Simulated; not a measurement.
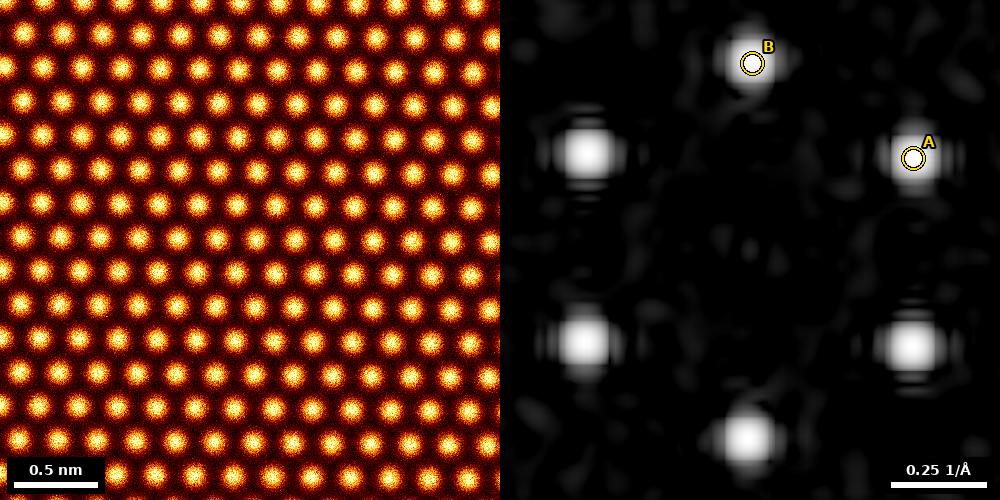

Z-contrast image of SbAs (R-3m, No. 166) along [001]. Simulated incoherent Z contrast: every atom adds Z^1.7 spread by a probe of 1.15 Å full width; channelling and multiple scattering are left out. The probe carries 15 % of its weight in a tail 2.5 times as wide. Shot noise was added. Atomic positions: a calculation's input that goes back to an entry of the Crystallography Open Database (an earlier step may have relaxed or displaced it).

The right panel is the modulus of the image's Fourier transform on a logarithmic scale.

a = 4.063 Å, b = 4.063 Å, c = 10.064 Å, α = 90.00°, β = 90.00°, γ = 120.00°

**Index the marked spots and give their plane spacings (the zone axis points at the viewer; indices equivalent by symmetry, or all signs reversed, are as good).**

A: (2 -1 0), d = 2.03 Å; B: (110), d = 2.03 Å. A and B enclose 60°, and every spot obeys the zone law hu + kv + lw = 0 for [001].

Timing: the PBEsol single point behind this (2 atoms in its input) took 8 s of wall time on 4 threads (processor not recorded). The program was a development build.
